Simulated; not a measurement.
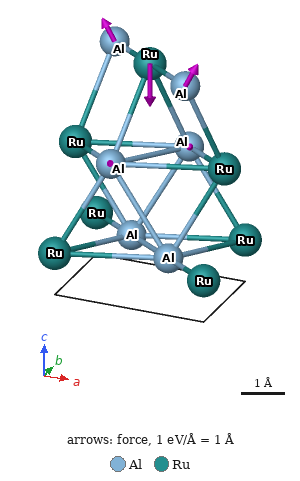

Starting geometry of a slab of composition Al₂Ru (cut from the Fddd phase) with the computed forces as purple arrows. A ball-and-stick model of the cell of the calculation, outlined in the plane, without the vacuum, seen slightly off an axis.

Case: clean slab, lower half held. The slab is the (0 0 1) face of Al2Ru. 3 atoms are held fixed.

Level of theory: DFT PBE, scalar-relativistic, plane waves, PAW. (plane-wave cutoff 420 eV; k-point mesh 7 × 7 × 1; occupations gaussian; smearing width 0.05 eV; no spin polarisation; dipole correction; atoms relaxed in a fixed cell; force threshold 0.03 eV/Å; at most 70 steps)

Is this structure relaxed? If not, where do the atoms go?

Answer. It isn't relaxed: the largest force vector, on a Ru atom, is 1.06 eV/Å. The atoms end up moving mostly along the starting forces (cosine between the two patterns 0.93). Over 4 geometry steps the energy falls by 97.2 meV per cell of the calculation. Largest force component left free by the constraints: 1.1 eV/Å at the start, 0.0015 eV/Å at the end. The largest moves, 0.090 Å, are those of Al atoms. Largest moves by element: Al 0.090 Å, Ru 0.077 Å. The cell stays as it was. Near-neighbour distances that change, for instance: Al–Al 2.689 → 2.760 Å, Al–Ru 2.586 → 2.654 Å, Al–Ru 2.586 → 2.519 Å, Al–Al 2.614 → 2.678 Å.

Time and hardware: a run of the PBE relaxation behind this (9 atoms in its input) took 4.8 min on 2 threads of Intel Xeon at 2.5 GHz (Skylake/Cascade Lake), with a peak memory of 0.78 GiB. Launch command: `dft run input.yaml --threads 2 --pin off --max-ram 5120MiB --backend cpu --events-out ev --progress --plain --runs-dir out`. The host was shared with other jobs. The program was a development build.
